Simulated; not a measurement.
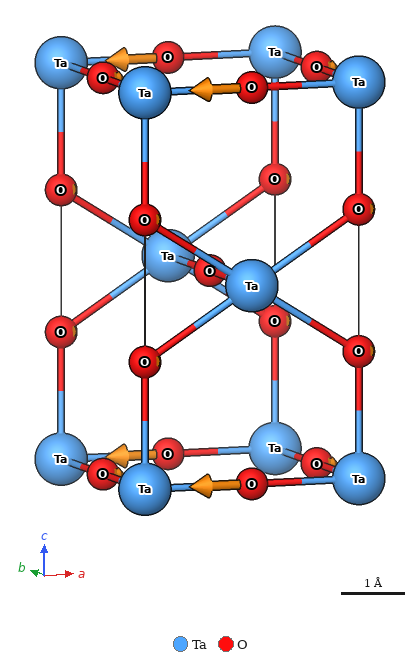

One vibrational mode of crystalline Ta₂O₅ at the zone centre. The orange arrows are the displacements of the atoms (eigenvector over the root of the mass), of arbitrary overall length and sign. The picture is a ball-and-stick view of the cell of the calculation, seen slightly off an axis.

Computed with an electronic-structure code, DFT PBEsol, scalar-relativistic, plane waves, PAW. Set-up: plane-wave cutoff 420 eV; k-point mesh 10 × 10 × 6; occupations fixed; no spin polarisation.

Frequencies are those without the non-analytic (LO–TO) term.

> What mode is this, and where does it lie in the spectrum?

This is the B₃u mode at 107.9 meV, the highest optical level (4 lower levels are imaginary, so the structure is unstable), infrared-active by symmetry. The Ta (1d) atoms stay at rest; the O (1h) atoms hardly move; the O (1b) sublattice moves against the O (1e) and O (2q) and Ta (1a) sublattices, along a; of the bonds it mainly stretches O–Ta, some lengthening while others shorten; the kinetic energy is shared as O 96 %, Ta 4 %. Its infrared intensity is 68 (D/Å)²/amu.

The PBEsol phonon run behind this took 12 min on 2 threads of Intel Xeon Platinum 8488C (Sapphire Rapids), with a peak memory of 3.7 GiB. Launch command: `dft run input.yaml --threads 2 --pin off --max-ram 7168MiB --backend cpu --events-out ev --progress --plain --runs-dir out`. The host was shared, so the time is rough. The program was a development build.
